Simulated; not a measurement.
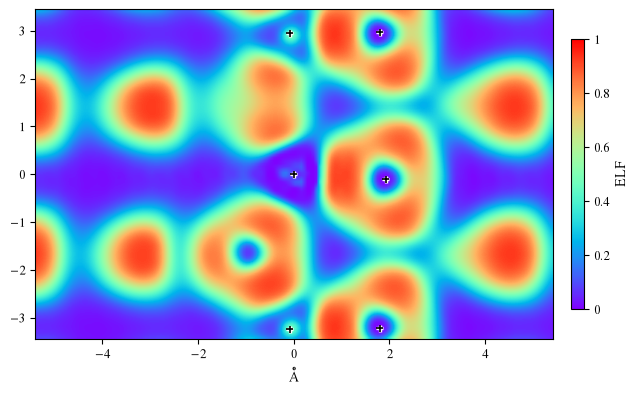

The electron localisation function on a plane through atoms (crosses mark nuclei in the plane).

Theory: DFT PBE, scalar-relativistic, plane waves, PAW.

Candidates:
A. Si2W, a = 3.23 Å, b = 3.23 Å, c = 7.87 Å, α = 90.00°, β = 90.00°, γ = 90.00°. Space group I4/mmm.
B. Si16BW8 (cell with a defect), a = 6.46 Å, b = 6.46 Å, c = 7.87 Å, α = 90.00°, β = 90.00°, γ = 90.00°. Computed without spin polarisation.
C. AlSi14C16 (cell with a defect), a = 6.19 Å, b = 6.19 Å, c = 10.13 Å, α = 90.00°, β = 90.00°, γ = 120.00°. Spin-polarised.

Q: Which system is this?

A: Candidate C: AlSi14C16 on the (11̄0) plane of the calculation cell, which holds Al, Si and C. Al–C (1.92 Å): the ELF peaks at about 0.90 between the atoms, as expected for a shared but strongly polarised pair. Si–C (1.87 Å): the ELF peaks at about 0.95 between the atoms, as expected for a shared electron pair.

Timing: 3 timed runs behind this (inputs of 3 to 31 atoms) took 26 s to 2.7 min of wall time each, on 1 to 4 threads of various AMD EPYC and Intel Xeon processors. The hosts were shared with other jobs. The program was a development build.
